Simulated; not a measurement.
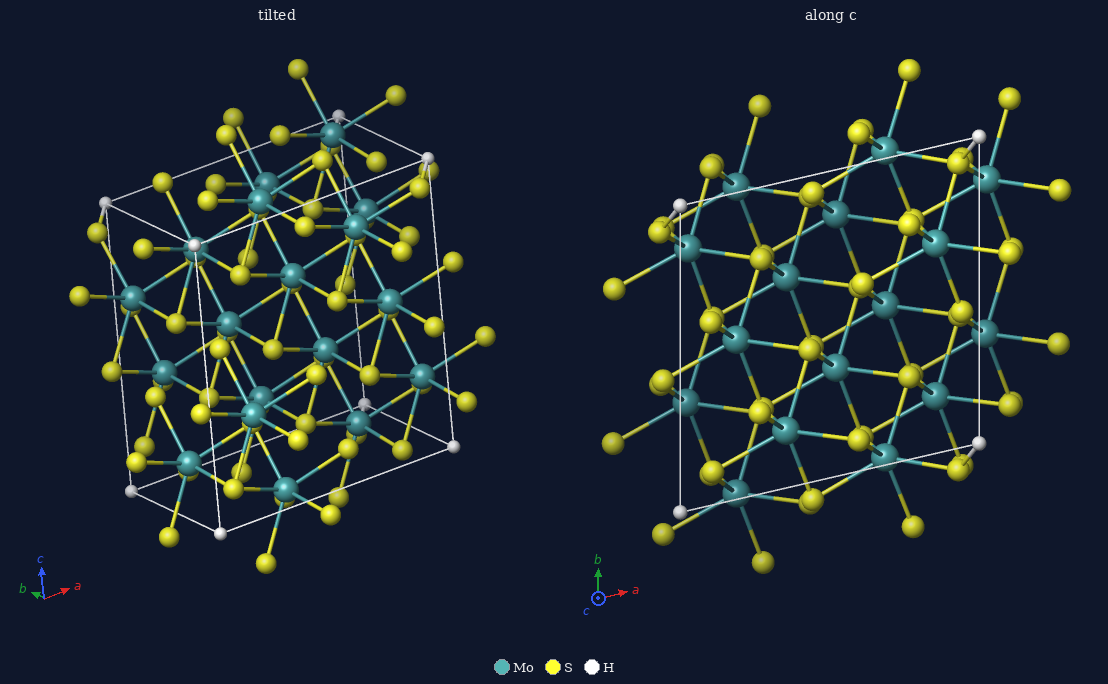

An orthographic ball-and-stick view of the structure, slightly off an axis and along the c axis. Atoms at the boundary of the simulation cell (the box) are drawn once for each face, edge or corner they touch. A few atoms beyond the faces are included.

Characterise what is shown.

The formula is Mo$_{12}$HS$_{24}$. The structure is triclinic, space group P1. With Z = 1, the cell contains 12 Mo, 1 H, 24 S. The Mo atoms are each bonded to six S in a trigonal prismatic arrangement. The coordination shell of H holds one S. Some metal-metal contacts may not be counted. The contacts within bonding distance build Mo12HS24 layers parallel to (111).

Origin of the cell: a structure listed in the Materials Project, repeated into a supercell with a point defect put in. The atoms were relaxed in a fixed cell with DFT PBE+D3(BJ), scalar-relativistic, plane waves, PAW.

The PBE+D3(BJ) relaxation behind this (37 atoms in its input) needed 4.9 min of wall time on 4 threads of Arm Neoverse V1, with a peak memory of 2.6 GiB. The host was shared with other jobs. The program was a development build.
